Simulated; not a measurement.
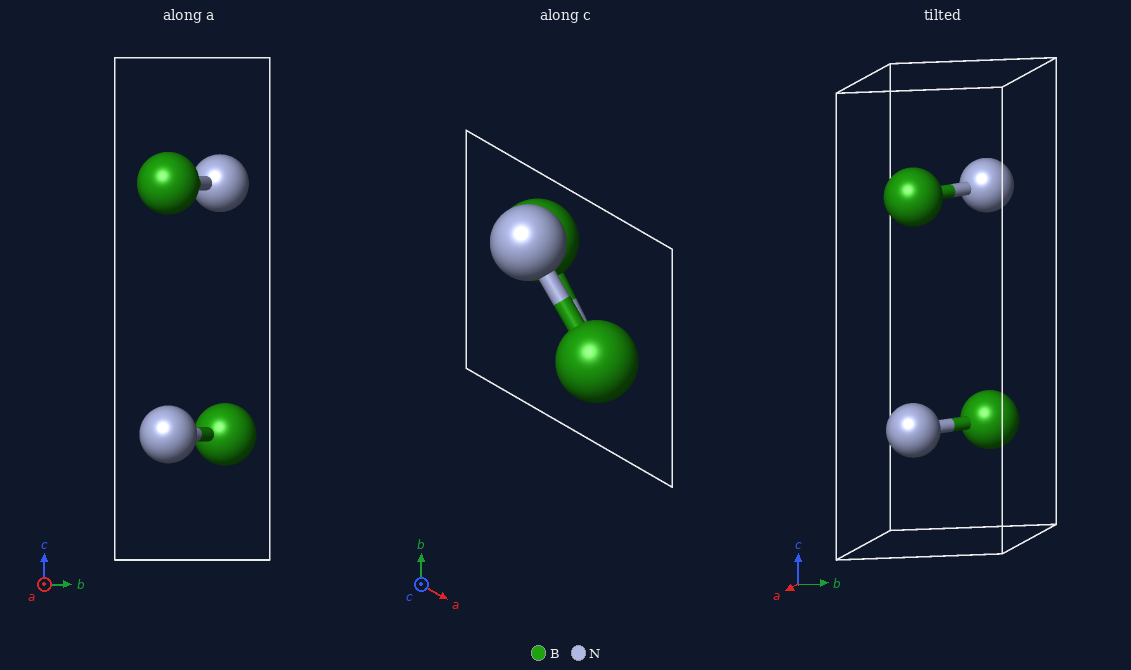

The crystal in a ball-and-stick representation, seen along the a axis, along the c axis and slightly off an axis. The unit cell is outlined; an atom on or near a face, edge or corner is repeated at each equivalent position.

> What is the formula unit?

BN. The cell holds 2 B, 2 N, counting shared atoms by their share.

> How far does the bonding extend?

The contacts within bonding distance build BN layers parallel to (001).

Its origin is a structure as deposited in the Crystallography Open Database. The cell was then strained or its atoms displaced on purpose. The program was used for an electronic-structure calculation on it.

At this level of theory the cell isn't at rest (force components up to 3.0 eV/Å), so its distances can differ from those at equilibrium, the more so the softer the solid.

Time and hardware: the PBEsol single point behind this (4 atoms in its input) took 7.4 s on one thread of AMD EPYC 7R43 (Zen 3), with a peak memory of 0.43 GiB. The host was shared, and the program was a development build.
